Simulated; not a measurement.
## Energy of Ni along an even scaling of the cell

System: Ni (Fm-3m, 1 atom in the cell).
Method: Kohn-Sham DFT of a periodic cell, PBE with D4, DFT+U, built-in PAW, spin-polarised.

The 6 runs differ only in the geometry, by an even scaling of the cell at fixed fractional positions. The structure derives from a Materials Project entry.

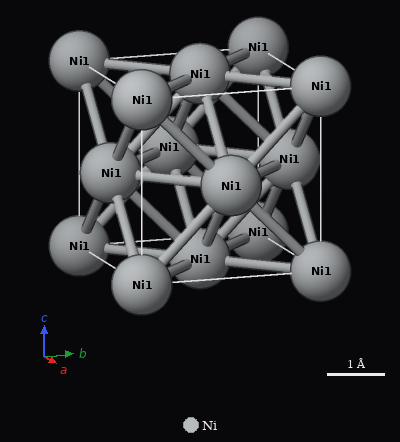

Figure 1. The structure of run 4 (ball-and-stick view of the cell 4 times as large as that of the calculation, set on its symmetry axes, seen slightly off an axis; atoms are numbered from 1 in the order of the input).

## Input of run 4
```yaml
crystal:
  lattice:
    - [0.0, 1.6650882909, 1.6650882909]
    - [1.6650882909, 0.0, 1.6650882909]
    - [1.6650882909, 1.6650882909, 0.0]
  atoms:
    - { symbol: Ni, position: [0.0, 0.0, 0.0], spin: 1.0 }
hamiltonian:
  xc: pbe
  pseudopotentials: { kind: paw }
  dispersion: d4
  hubbard:
    sites: [{ species: Ni, l: d, u_eff: 3.5 }]
    projectors: all-electron-ortho-atomic
    double_counting: fll
magnetization:
  spin_polarized: true
kpoints:
  mp_grid: { grid: [13, 13, 13] }
scf:
  occupations: { method: tetrahedron }
output:
  forces: true
  stress: true
```

Command:
```bash
dft run input.yaml --threads 1 --pin off --max-ram 2560MiB --backend cpu --events-out ev --progress --plain --runs-dir out
```

Run 2 differs from it as follows:
```diff
-    - [0.0, 1.6650882909, 1.6650882909]
-    - [1.6650882909, 0.0, 1.6650882909]
-    - [1.6650882909, 1.6650882909, 0.0]
+    - [0.0, 1.6425843391, 1.6425843391]
+    - [1.6425843391, 0.0, 1.6425843391]
+    - [1.6425843391, 1.6425843391, 0.0]
```

## Results, with one run withheld

```tsv
run	volume per atom (Å³)	free energy per atom, from the lowest run given (meV)	pressure (GPa)
1	8.679	284.99	67.08
2	8.864	?	?
3	9.048	152.79	47.97
4	9.233	102.11	39.84
5	9.418	60.32	32.52
6	9.787	0.00	20.00
```

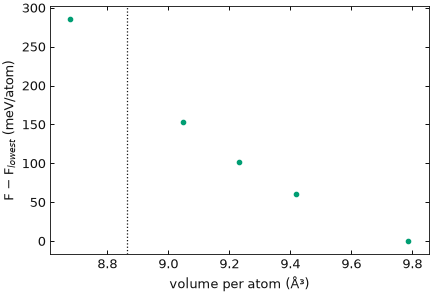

Figure 2. Free energy per atom of the runs given; the dotted line marks run 2.

Fit the runs given and predict run 2.

A cubic polynomial in V^(−2/3) (the Birch–Murnaghan form), fitted to the 5 runs given, misses them by at most 0.01 meV per atom. With x = V^(−2/3) − 0.22742 Å⁻², it reads F = 105.22 + 15342 x + 4.0126e+05 x² + 1.1116e+06 x³ (meV per atom). At run 2 it gives 213.14 meV per atom, and the run itself gives 213.38. The slope of the fit gives a pressure −dF/dV of 57.19 GPa there, and the run prints 57.02 GPa. The two needn't agree exactly: the fit is approximate, and the printed stress carries an error of its own. The fit has no minimum inside this range.

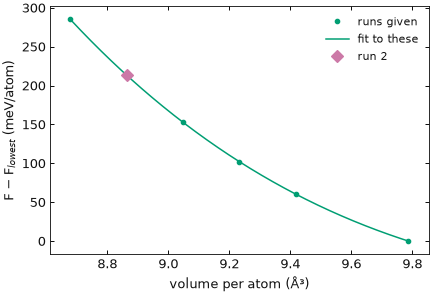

Figure 3. The fit and the withheld run.

## Output, shortened to warnings, some set-up lines, iterations and results (run 2)
```
Warning: output.forces, output.stress, relax.cell or npt_langevin: where a Kohn–Sham band that disperses or a degenerate level is filled in part under the method tetrahedron, the forces or the stress that this run publishes need not agree with its energy (scf.occupations.method in the input reference, under Limitations); prefer a smearing scheme for the forces or the stress
Basis set: ecut = 420 eV, 169 PW (Γ), exchange–correlation on 32×32×32 points (8 copies of the dense FFT grid, shifted against one another)
Symmetry: 48 space group operations
k-points: 84 of 2197
Initial density: superposition of atomic densities (chi_scale 0.1, normalization cell)
[...]
SCF iter   1: F=—  HF=-5838.048362 eV  |F-HF|=—  |Δ(HF+E_count)|=         —  Δρ=3.90e-2 (↑1.91e-2 ↓3.90e-2)  dr2=4.19e-2  dr2_m=4.80e-2  M=0.683 μB ∫|m|=0.744 μB  β_m=0.30  …
SCF iter   2: F=—  HF=-5838.143775 eV  |F-HF|=—  |Δ(HF+E_count)|=   9.54e-2  Δρ=2.69e-2 (↑1.62e-2 ↓2.69e-2)  dr2=6.81e-3  dr2_m=3.20e-2  M=0.662 μB ∫|m|=0.734 μB  β_m=0.30  …
SCF iter   3: F=—  HF=-5838.201701 eV  |F-HF|=—  |Δ(HF+E_count)|=   5.79e-2  Δρ=2.32e-2 (↑1.29e-2 ↓2.32e-2)  dr2=6.02e-3  dr2_m=2.39e-2  M=0.638 μB ∫|m|=0.721 μB  β_m=0.30  …
SCF iter   4: F=—  HF=-5838.238853 eV  |F-HF|=—  |Δ(HF+E_count)|=   3.72e-2  Δρ=1.45e-2 (↑1.45e-2 ↓1.37e-2)  dr2=1.13e-4  dr2_m=1.60e-2  M=0.624 μB ∫|m|=0.713 μB  β_m=0.30  …
SCF iter   5: F=—  HF=-5838.256689 eV  |F-HF|=—  |Δ(HF+E_count)|=   1.78e-2  Δρ=1.51e-2 (↑8.83e-3 ↓1.51e-2)  dr2=2.69e-3  dr2_m=1.12e-2  M=0.611 μB ∫|m|=0.705 μB  β_m=0.30  …
[... 7 lines ...]
SCF iter  13: F=—  HF=-5838.281350 eV  |F-HF|=—  |Δ(HF+E_count)|=   1.70e-5  Δρ=1.51e-4 (↑2.86e-5 ↓1.51e-4)  dr2=1.11e-6  dr2_m=3.89e-7  M=0.589 μB ∫|m|=0.695 μB  β_m=0.89  …
SCF iter  14: F=-5838.281356 eV  HF=-5838.281356 eV  |F-HF|=1.44e-8  |Δ(HF+E_count)|=   5.96e-6  Δρ=2.07e-5 (↑1.91e-6 ↓2.07e-5)  dr2=1.91e-8  dr2_m=8.33e-9  M=0.589 μB …
SCF iter  15: F=-5838.281356 eV  HF=-5838.281356 eV  |F-HF|=1.00e-11  |Δ(HF+E_count)|=   6.09e-7  Δρ=1.43e-6 (↑6.86e-7 ↓1.43e-6)  dr2=2.21e-11  dr2_m=8.82e-11  M=0.589 μB …
SCF iter  16: F=-5838.281356 eV  HF=-5838.281356 eV  |F-HF|=6.37e-12  |Δ(HF+E_count)|=   3.92e-8  Δρ=1.93e-7 (↑1.93e-7 ↓1.47e-7)  dr2=4.73e-12  dr2_m=7.83e-14  M=0.589 μB …
SCF 1 converged in 16 iterations: F = -5838.281356 eV  dr2 = 4.73e-12
this state was not tested for a lower state beside it, because cold or Methfessel-Paxton smearing, or corrected tetrahedra, fill the levels in a way that the test cannot read (fill_not_monotonic; see scf.lower_state_search)
SCF converged after 16 iterations
an eigenvalue changed by more than its tolerance at an iteration that met the thresholds in force, so the SCF went on 1 time: the last check found none over its tolerance
Magnetization: 0.5889 μB (9.2944 up, 8.7056 down)
Absolute magnetization: 0.6966 μB (∫|ρ↑−ρ↓|, with the PAW one-centre terms)
Spin contamination: 0.0129 ħ² per cell (⟨S²⟩ above its minimum at these occupations)
Per-site moments (μB) at R_I (Å): [(0.6341276192781424, 0.9582230829999576)]
Free energy (F): -5838.281356 eV
Harris-Foulkes:  -5838.281356 eV  (|F-HF|=6.37e-12)
Internal energy: -5838.281263 eV  (E = F + TS)
E sigma→0 (E₀):  -5838.281356 eV
Entropy (-TS):   -0.000093 eV (-0.093 meV/atom)
Fermi energy:    22.811406 eV
--- Per-component energies (eV) ---
  E_band       = -205.173819
  E_kinetic    = 288.552873
  E_local      = -3106.162274  (includes V_loc(G=0)·N_el)
  E_nonlocal   = 639.519814
  E_hartree    = 1313.308492
  E_xc         = -86.683297
  E_vxc        = -111.915182  (∫ρ·V_xc dr)
  E_hubbard    = 1.565221  (on-site DFT+U / exact-exchange correction)
  E_vhub       = -12.471315  (the Hubbard potential's part of the band-sum identity)
  E_paw        = -1632.201352  (= ΣΔE_a)
  E_vpaw       = -529.314943  (= ΣTr[D̂ρ^β])
  E_aug_tail   = 0.000384  (compensation charges beyond the density's cutoff)
  E_ewald      = -3255.632807
  E_disp       = -0.548317  (pairwise vdW)
  E_smearing   = -0.000093  (= −TS)
  E_closure    = 0.000000  (closes the sum)
  Σ components = -5838.281356   (vs F -5838.281356, Δ=0.00e0)
--- Forces (eV/Å), atoms counted from 1 ---
  atom   1  Ni    -0.00000000     0.00000000     0.00000000
  max |Σ_I F_I| component: 1.31e-31 eV/Å
--- Stress (GPa, compression-positive) ---
       57.018308       0.000000      -0.000000
       -0.000000      57.018308       0.000000
       -0.000000       0.000000      57.018308
  P = ⅓ Tr σ = 57.0183 GPa (570.183 kbar)
Occupation matrices written to [file]
```

The program warns: no lower state was ruled out; forces and stress from tetrahedron occupations may miss the slope of the energy. Points of doubt noted for this run: state may lie high.

Timing: 5 timed runs behind this (PBE+D4+U single point) needed 5.2 to 5.4 s of wall time each (median 5.3 s), on one thread of Arm Neoverse V1. The hosts were shared, so the times are rough. The program was a development build.
